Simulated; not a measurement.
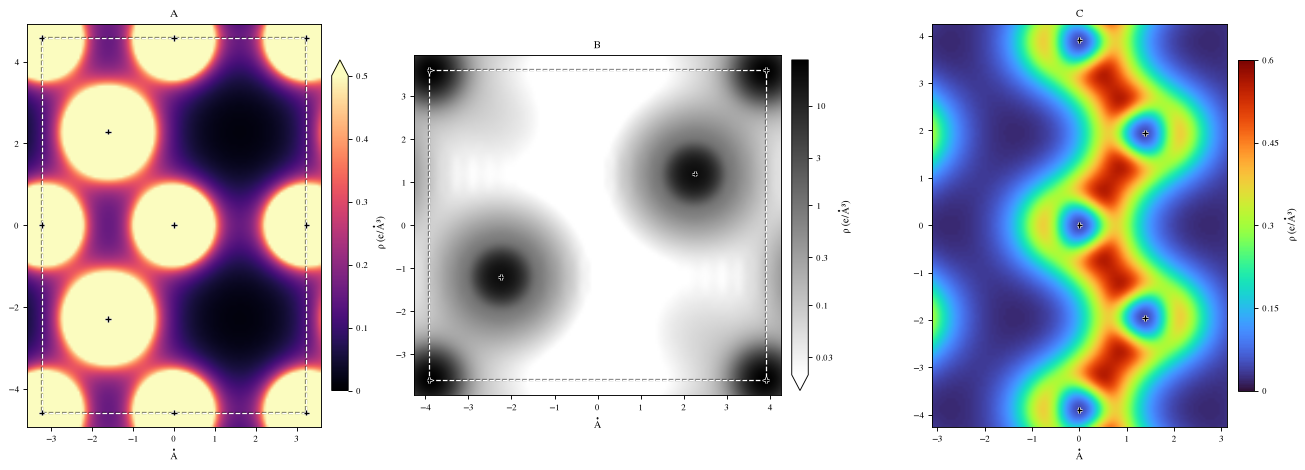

The valence electron density of 3 systems, each on a plane through atoms (crosses mark nuclei in the plane).

Computed with an electronic-structure code, DFT PBE, scalar-relativistic, plane waves, PAW.

System 1: Si, the (101) plane of the conventional cell. Space group Fd-3m; changed on purpose from its base cell (volume × 1.03); computed pressure about −2 GPa in this cell.

```cif
data_structure
_symmetry_space_group_name_H-M 'P 1'
_symmetry_Int_Tables_number 1
_cell_length_a 5.5238
_cell_length_b 5.5238
_cell_length_c 5.5238
_cell_angle_alpha 90.000
_cell_angle_beta 90.000
_cell_angle_gamma 90.000
_cell_volume 168.55
loop_
_atom_site_label
_atom_site_type_symbol
_atom_site_fract_x
_atom_site_fract_y
_atom_site_fract_z
_atom_site_occupancy
Si1 Si 0.25000 0.25000 0.25000 1
Si2 Si 0.75000 0.75000 0.25000 1
Si3 Si 0.75000 0.25000 0.75000 1
Si4 Si 0.25000 0.75000 0.75000 1
Si5 Si 0.00000 0.00000 0.00000 1
Si6 Si 0.50000 0.50000 0.00000 1
Si7 Si 0.50000 0.00000 0.50000 1
Si8 Si 0.00000 0.50000 0.50000 1
```

System 2: MnI2, the (110) plane of the conventional cell. Space group P-3m1; spin-polarised.

```
CELL_PARAMETERS angstrom
4.15997 0.00000 0.00000
-2.07998 3.60264 0.00000
0.00000 0.00000 7.80910
ATOMIC_POSITIONS crystal
Mn 0.00000 0.00000 0.00000
I 0.33333 0.66667 0.21145
I 0.66667 0.33333 0.78855
```

System 3: In2Pt, the (101) plane of the conventional cell. Space group Fm-3m.

```
CELL_PARAMETERS angstrom
6.47679 0.00000 0.00000
0.00000 6.47679 0.00000
0.00000 0.00000 6.47679
ATOMIC_POSITIONS crystal
In 0.25000 0.25000 0.25000
In 0.75000 0.75000 0.25000
In 0.75000 0.25000 0.75000
In 0.25000 0.75000 0.75000
In 0.75000 0.25000 0.25000
In 0.25000 0.75000 0.25000
In 0.25000 0.25000 0.75000
In 0.75000 0.75000 0.75000
Pt 0.00000 0.00000 0.00000
Pt 0.50000 0.50000 0.00000
Pt 0.50000 0.00000 0.50000
Pt 0.00000 0.50000 0.50000
```

Which map belongs to which system?

Answer. Panel A is system 3, In2Pt: the plane holds In and Pt. In–Pt (2.80 Å): ρ at the midpoint is about 0.33 e/Å³. Panel B is system 2, MnI2: the plane holds Mn and I. Mn–I (2.91 Å): ρ at the midpoint is about 0.28 e/Å³, with its minimum of 0.24 e/Å³ about 1.2 Å from Mn. Panel C is system 1, Si: the plane holds Si. Si–Si (2.39 Å): ρ is about 0.54 e/Å³ halfway.

Wall-clock times: PBE single point (2 atoms), 1.1 s; PBE cell relaxation (2 runs, 3 atoms), 37 s to 4.3 min each. They ran on one thread of Arm Neoverse V2. Launch command: `dft run input.yaml --threads 1 --pin off --max-ram 2560MiB --backend cpu --events-out ev --progress --plain --runs-dir out`. This isn't a like-for-like benchmark. The hosts were shared, and the program was a development build.
